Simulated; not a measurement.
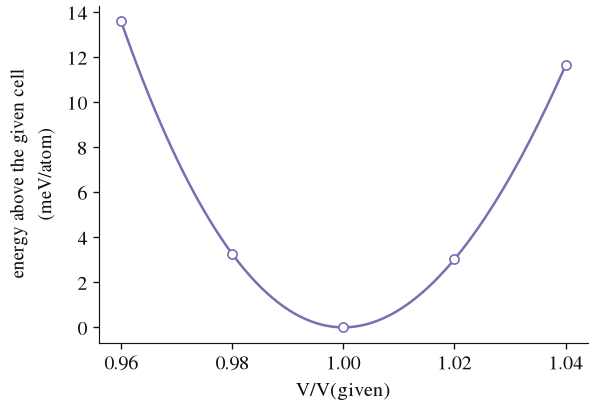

Plotted: energy above the given cell against V/V(given).

Calculation: plane-wave density functional theory, PAW datasets, Gaussian smearing 0.05 eV: equation of state, the given zero-pressure cell scaled in volume with shape and atoms relaxed (as far as symmetry leaves them free). Level: RPBE, no spin polarisation. The state reached is without moments.

> For which of these solids was it computed?
A. La₃In, Pm-3m (No. 221), 34.0 Å³/atom
B. LaAlGe, I4_1md (No. 109), 24.3 Å³/atom
C. LuSi₂Ru₂, I4/mmm (No. 139), 16.7 Å³/atom

C, LuSi₂Ru₂: energy above the given cell from 0.00 meV/atom to 13.61 meV/atom. The others give: La₃In, energy above the given cell from 0.00 meV/atom to 5.92 meV/atom; LaAlGe, energy above the given cell from 0.00 meV/atom to 8.55 meV/atom.

For La₃In, limits of the calculation: no spin-orbit coupling, which matters for these elements.

For LaAlGe, limits of the calculation: no spin-orbit coupling, which matters for these elements.

For LuSi₂Ru₂, limits of the calculation: no spin-orbit coupling, which matters for these elements.

Wall-clock times, where recorded: RPBE single point (5 runs, 4 atoms), 1.4 to 1.7 s each on 4 threads; RPBE fixed-volume relaxation (10 runs, 5 to 6 atoms), 5.3 to 21 s each on 8 threads. They ran on Arm Neoverse V1 or Arm Neoverse V2. Each time covers all that its run computed. The hosts were shared with other jobs. The program was a development build.
